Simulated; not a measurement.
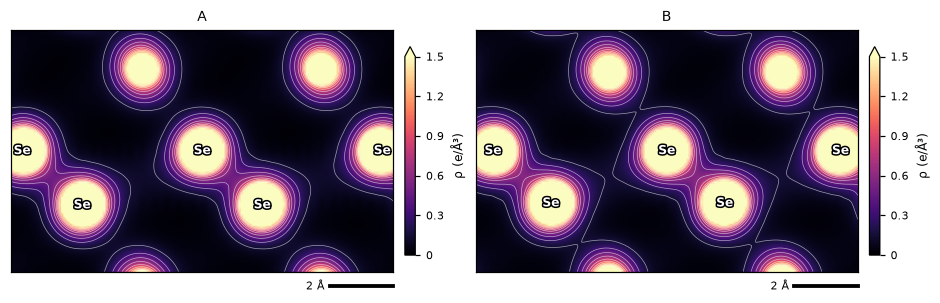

Se. The valence electron density of two cells that differ in size, on the (110) plane of each (indices in the axes of the calculation cell), at one length scale and on one colour scale; one has 23.2 and the other 25.8 Å³ an atom.

Computed with DFT PBE+D3(BJ), scalar-relativistic, plane waves, PAW.

The density is the valence pseudo-density of a PAW calculation; it isn't the true density close to the nuclei.

> Which panel shows the smaller cell, and what does the compression change?

Panel B is the smaller cell, by 10 % in volume. From the larger cell to the smaller, the shortest Se–Se contact goes from 2.54 to 2.45 Å, and the density at its midpoint from 0.49 to 0.57 e/Å³; the pressure goes from −5 to 0.9 GPa.

Run times: two timed runs behind this (PBE+D3(BJ) single point; inputs of 3 atoms) needed 28 s of wall time each, on one thread of Intel Xeon Platinum 8375C (Ice Lake). The hosts were shared, and the program was a development build.
